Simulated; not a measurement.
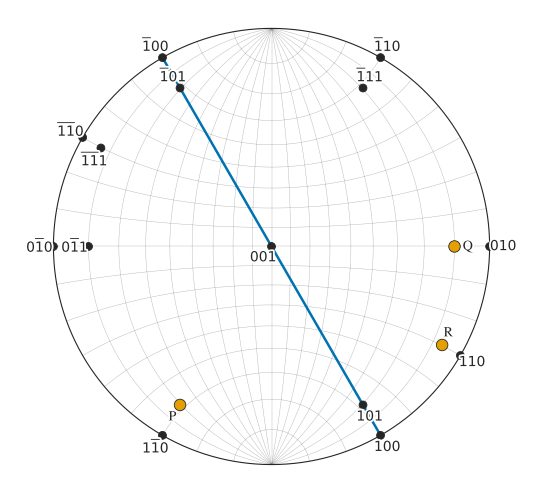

For InGaP₂, the input geometry of an electronic-structure calculation (not necessarily at equilibrium): stereographic projection of plane normals (upper hemisphere) centred on (0 0 1). The drawing is computed from the coordinates (standard cell, symmetry found to 0.002 Å).

a = 4.055 Å, b = 4.055 Å, c = 19.903 Å, α = 90.00°, β = 90.00°, γ = 120.00°.

Q: Index the poles marked P, Q, R.

A: P is (1 −1 1), in four indices (1 −1 0 1), 80.0° from the centre; Q is (0 1 1), in four indices (0 1 −1 1), 80.0° from the centre; R is (1 1 1), in four indices (1 1 −2 1), 84.2° from the centre.

Q: Which zone does the coloured great circle trace?

A: The zone [0 1 0]: its poles satisfy k = 0.

Q: What is the angle between the normals of (−1 1 0) and (1 0 0), and what are their d_hkl = 1/|g|?

A: 120.0°; d = 3.512 Å and 3.512 Å.

The LDA single point behind this (4 atoms in its input) took 8.3 s of wall time on one thread of Arm Neoverse N1. The host was shared, and the program was a development build.
